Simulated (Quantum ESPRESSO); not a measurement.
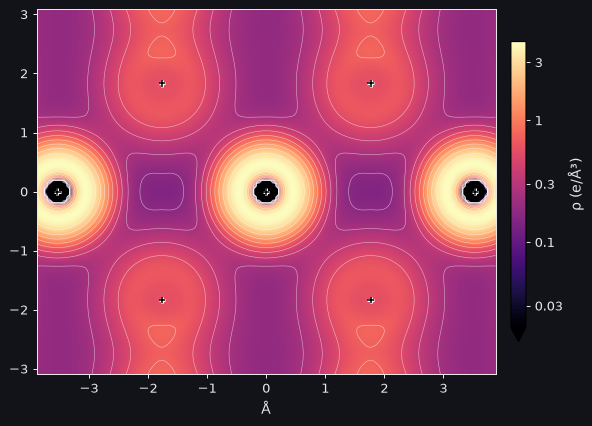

The valence pseudo-density on a plane through atoms (crosses mark nuclei in the plane).

Level of theory: Quantum ESPRESSO, Kohn-Sham DFT of a periodic cell, PBEsol, GBRV 1.5 PBEsol.

Candidates:
A. Sn, a = 5.88 Å, b = 5.88 Å, c = 3.20 Å, α = 90.00°, β = 90.00°, γ = 90.00°. Space group I4₁/amd; a cell that goes back to a database of computed crystals (as listed there, or changed since), not necessarily the ambient phase.
B. ZrB2, a = 3.17 Å, b = 3.17 Å, c = 3.53 Å, α = 90.00°, β = 90.00°, γ = 120.00°. Space group P6/mmm; computed pressure about −4 GPa in this cell.
C. In, a = 3.77 Å, b = 3.77 Å, c = 3.92 Å, α = 90.00°, β = 90.00°, γ = 90.00°. Space group I4/mmm; a cell that goes back to a database of computed crystals (as listed there, or changed since), not necessarily the ambient phase; computed pressure about −3 GPa in this cell.

Which candidate gave the map?

Answer. Candidate B: ZrB2 on the (110) plane of the conventional cell, which holds Zr and B. Zr–B (2.54 Å): the density is about 0.31 e/Å³ at the midpoint.

Run times: 3 timed runs behind this (PBEsol single point) took 9.8 to 47 s of wall time each, on 2 MPI ranks of Arm Neoverse V2 or Intel Xeon 6975P-C (Granite Rapids). The hosts were shared with other jobs, which can slow a run. Quantum ESPRESSO was version 7.5.
